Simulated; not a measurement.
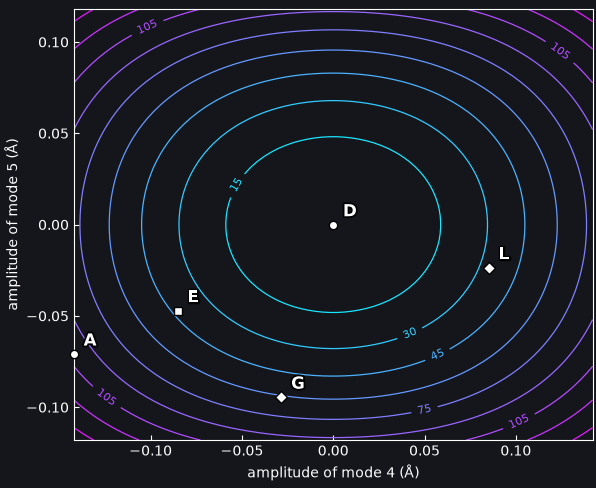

Ti (P6/mmm, No. 191; 6 atoms in the cell). The energy is mapped over two normal modes frozen in (zone-centre modes of the 6-atom cell of this scan, which folds in the wave vector (0, 1/2, 1/2) of the primitive cell). The first coordinate is: amplitude of mode 4 (113 cm⁻¹), largest displacement; the second: amplitude of mode 5 (135 cm⁻¹), largest displacement. Nothing is relaxed (the cell and all other modes fixed). The scan uses an 11 × 11 grid; 36 points were computed and 85 follow by symmetry. Points are written as (first, second). Energies: meV per cell, counted from the lowest grid point. Theory: DFT PBE, scalar-relativistic, plane waves, PAW. Settings: cutoff 520 eV, k-mesh 10×10×10, gaussian smearing 0.15 eV, no spin polarisation.

The picture shows contour lines labelled in meV, lettered points. Between grid points the surface is interpolated.

Question: Is E the lowest point of the computed grid?

Answer: No. E lies 43 meV above the lowest grid point, which is at (0.000 Å, 0.000 Å).

Question: What kind of point is each of D, E, G, L: minimum, saddle, maximum or slope?

Answer: D: minimum; E: on a slope; G: on a slope; L: on a slope. (In these two coordinates alone; a stationary point may lie a little off the grid point.)

Question: Rank the lettered points by energy, lowest first.

Answer: D (0 meV), L (33 meV), E (43 meV), G (61 meV), A (100 meV).

PAW datasets: the set soft_1.

Time and hardware: the run behind this (6 atoms in its input) took 12 min of wall time on 4 threads of Intel Xeon Platinum 8488C (Sapphire Rapids). Launch command: `dft run input.yaml --threads 4 --pin off --max-ram 8192MiB --backend cpu --events-out ev --progress --plain --runs-dir out`. The host was shared with other jobs. The program was a development build.
